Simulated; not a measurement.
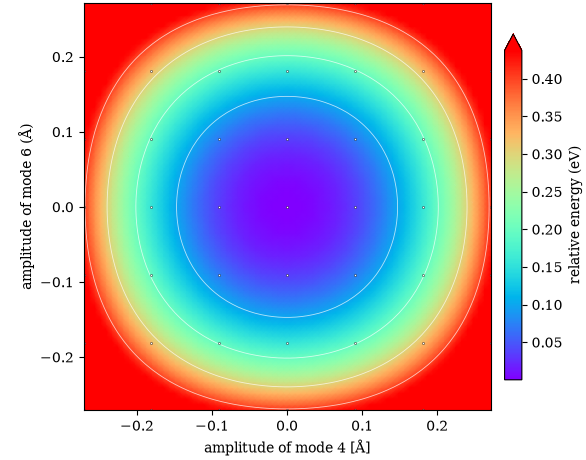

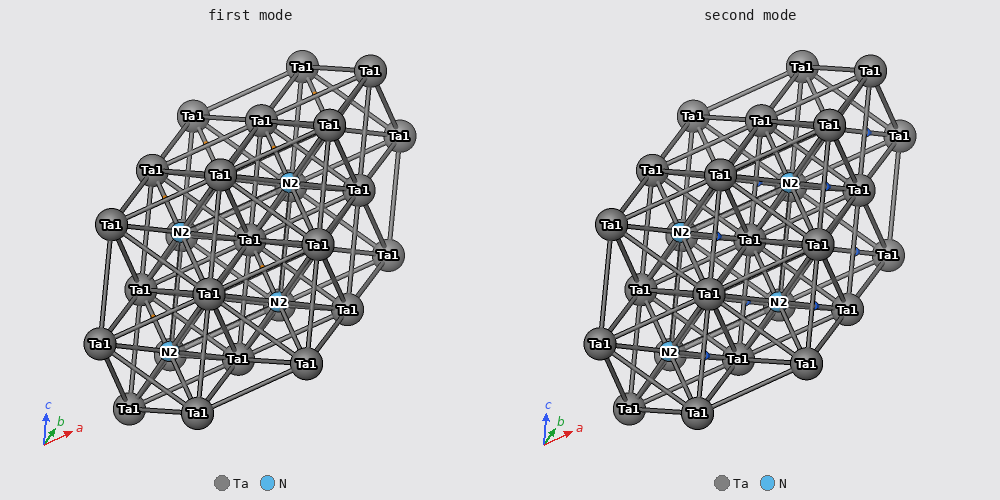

Energy landscape of TaN (Fm-3m, No. 225; 2 atoms in the cell). The energy is mapped over two normal modes frozen in (zone-centre modes of the 2-atom cell of this scan). Coordinates scanned: (1) amplitude of mode 4 (384 cm⁻¹), largest displacement; (2) amplitude of mode 6 (384 cm⁻¹), largest displacement. Nothing is relaxed (the cell and all other modes fixed). Grid: 7 × 7 points; 10 points were computed and 39 follow by symmetry. Points are written as (first, second). Energies: eV per cell, counted from the lowest grid point. These are results of an electronic-structure code, DFT PBE, scalar-relativistic, plane waves, PAW, not measurements. Settings: cutoff 520 eV, k-mesh 18×18×18, gaussian smearing 0.15 eV, no spin polarisation.

Drawn: a smooth colour map with a few white contour lines, dots at the grid points, one colour for all values above the top of the scale. Between grid points the surface is interpolated. The second picture is the structure at the lowest point

**Where are the wells?**

The lowest grid point is at (0.00 Å, 0.00 Å). It is the only kind of minimum in the scanned range. The highest grid point, (−0.27 Å, −0.27 Å), lies 0.798 eV above the lowest.

Time for the 10 points that were run: 4.2 min on 1 thread of Intel(R) Xeon(R) Platinum 8259CL CPU @ 2.50GHz (Skylake/Cascade Lake), on a shared host.

PAW datasets: the set soft_1.
